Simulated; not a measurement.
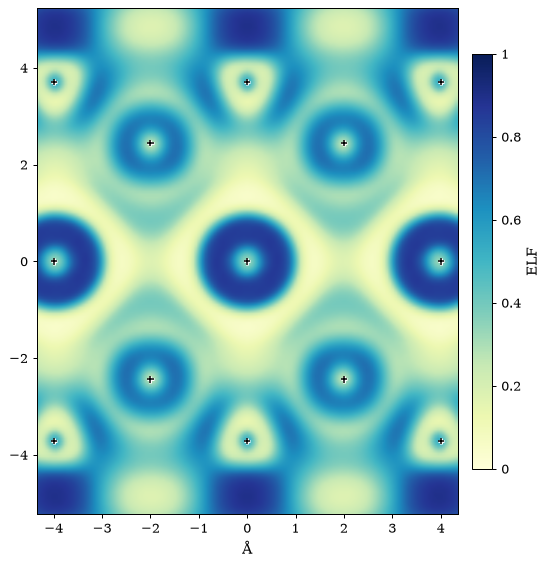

The ELF on a plane through atoms (crosses mark nuclei in the plane).

The calculation used DFT PBE, scalar-relativistic, plane waves, PAW.

Candidates:
A. YSi2Ir2, a = 4.00 Å, b = 4.00 Å, c = 9.76 Å, α = 90.00°, β = 90.00°, γ = 90.00°. Space group I4/mmm; changed on purpose from its base cell (volume × 0.94, shape and atoms relaxed); computed pressure about 13 GPa in this cell; computed without spin polarisation.
B. TiBe2, a = 6.42 Å, b = 6.42 Å, c = 6.42 Å, α = 90.00°, β = 90.00°, γ = 90.00°. Space group Fd-3m; a structure from a database of computed crystals, not necessarily the ambient phase; computed without spin polarisation.
C. TiPt, a = 3.18 Å, b = 3.18 Å, c = 3.18 Å, α = 90.00°, β = 90.00°, γ = 90.00°. Space group Pm-3m; computed without spin polarisation.

Question: Which candidate gave the map?

Answer: Candidate A: YSi2Ir2 on the (100) plane of the conventional cell, which holds Y, Si and Ir. Si–Ir (2.37 Å): the ELF peaks at about 0.65 in the valence shell of Si, 0.9 Å from its nucleus, and is about 0.45 at the midpoint. Y–Ir (3.16 Å): the ELF is about 0.25 at the midpoint (no localised pair shows between them).

Wall times: PBE single point (2 atoms), 5.3 s on 2 threads (processor not recorded); PBE cell relaxation (6 atoms), 8.9 s on one thread of Intel Xeon 6975P-C (Granite Rapids); PBE fixed-volume relaxation (5 atoms), 63 s on one thread (processor not recorded). Each time covers all that its run computed. Some hosts were shared with other jobs. The program was a development build.
